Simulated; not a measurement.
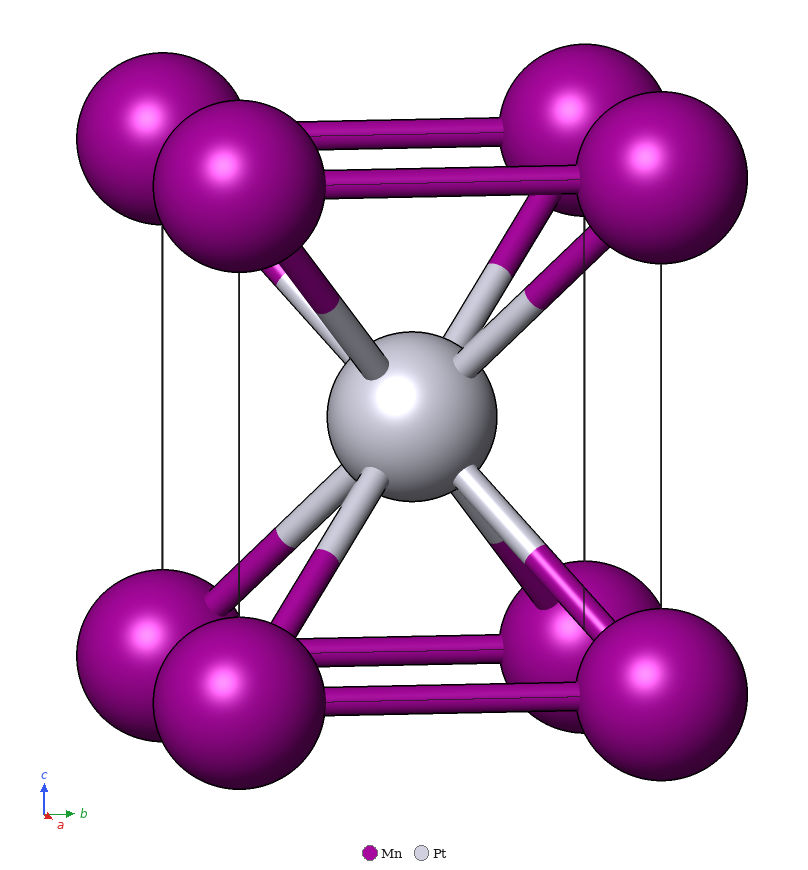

The crystal in a ball-and-stick representation, seen slightly off an axis. The edges of the conventional unit cell are marked.

### What composition does the cell have?

MnPt. The cell holds 1 Mn, 1 Pt, counting shared atoms by their share.

### Which of the 230 space groups is it?

P4/mmm (No. 123), with Mn on 1a and Pt on 1d.

### Give the prototype.

CuAu (L1₀) type.

### How do the bonded atoms link up through the crystal?

The bonds build a three-dimensional framework.

Its origin is a structure as deposited in the Crystallography Open Database. Earlier steps of the study, as a rule a relaxation of our own, may have changed the cell and positions, so they can lie some per cent off the listed ones. It was run through an electronic-structure code as a DFT input.

Time and hardware: the PBEsol single point behind this (6 atoms in its input) took 2 min of wall time on 2 threads of Arm Neoverse V2, with a peak memory of 2 GiB. The host was shared, and the program was a development build.
